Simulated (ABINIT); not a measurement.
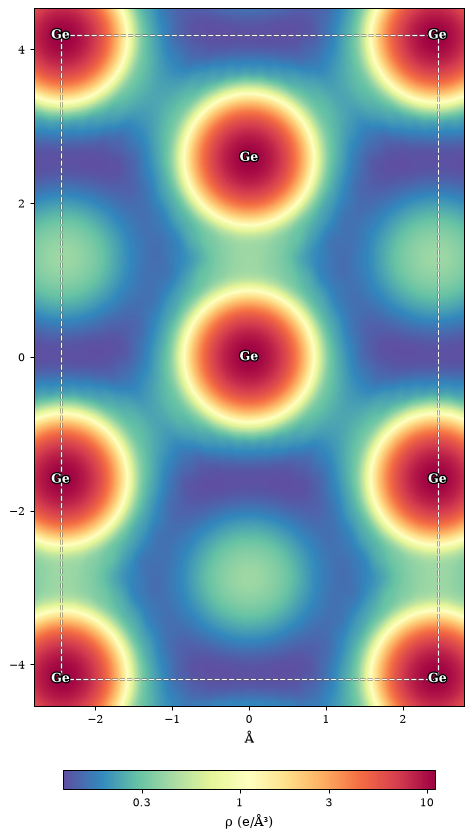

The picture shows: FeGe$_{2}$. Valence pseudo-density on the (110) plane of the conventional cell.

Space group I4/mcm; a cell that goes back to a database of computed crystals (as listed there, or changed since), not necessarily the ambient phase; spin-polarised.

Computed with Kohn-Sham DFT of a periodic cell, PBE, JTH PAW PBE v2.0 (ABINIT).

The density is the valence pseudo-density of a PAW calculation; it isn't the true density close to the nuclei.

Q: Read the bonding off the picture.

A: The plane passes through Ge nuclei.
Ge–Ge (2.59 Å): ρ is about 0.41 e/Å³ halfway.
Between the atoms the lowest density in this plane is 0.11 e/Å³.

Cost: the PBE single point behind this (6 atoms in its input) took 8.1 min (wall time) on 4 MPI ranks of Arm Neoverse V1. The host was shared with other jobs, which can slow a run.
